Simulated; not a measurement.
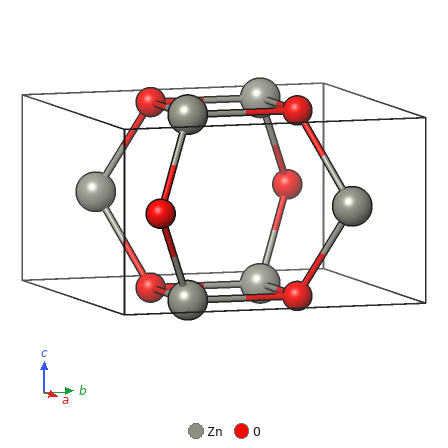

System: ZnO, space group P4_2/mnm (No. 136). The picture shows the cell.

Starting cell:
```
CELL_PARAMETERS angstrom
5.51591 0.00000 0.00000
0.00000 5.51591 0.00000
0.00000 0.00000 3.23999
ATOMIC_POSITIONS crystal
Zn 0.18195 0.18195 0.50000
Zn 0.81805 0.81805 0.50000
Zn 0.68195 0.31805 0.00000
Zn 0.31805 0.68195 0.00000
O 0.81810 0.18190 0.50000
O 0.18190 0.81810 0.50000
O 0.68190 0.68190 0.00000
O 0.31810 0.31810 0.00000
```

Method: Born effective charges by linear response at the zone centre, in units of the proton charge, Cartesian axes of the given cell; DFT, PBEsol, plane waves, PAW. Level: PBEsol, no spin polarisation.

periodic directions 3; potentials PAW; wave cutoff 420 eV; k mesh 4×4×6.

Describe the result: the mean Born effective charge of each atom. The cases: Zn 1; Zn 2; Zn 3; Zn 4; O 1; O 2; O 3; O 4.

All are equal in size, 2.10 e, and the charges add up to 0.00 e. The diagonal components of each atom differ by at most 0.12 e. The Born charge xx, in e, is 2.055 for Zn 1, 2.055 for Zn 2, 2.055 for Zn 3, 2.055 for Zn 4, −2.055 for O 1, −2.055 for O 2, −2.055 for O 3 and −2.055 for O 4. The Born charge zz, in e, is 2.176 for Zn 1, 2.176 for Zn 2, 2.176 for Zn 3, 2.176 for Zn 4, −2.176 for O 1, −2.176 for O 2, −2.176 for O 3 and −2.176 for O 4.

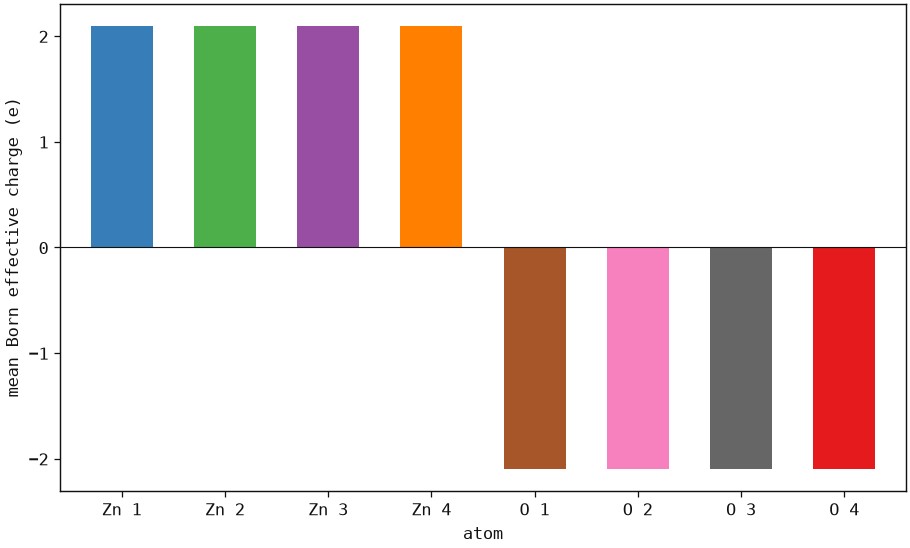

Caveats: response not fully shown to be converged on the k mesh.

Run time: the PBEsol phonon run behind this took 50 s of wall time on 4 threads of Intel Xeon 6975P-C (Granite Rapids), with a peak memory of 1.4 GiB. Command: `dft run input.yaml --threads 4 --pin off --max-ram 6451MiB --backend cpu --events-out ev --progress --plain --runs-dir out`. The host was shared, so the time is rough. The program was a development build.
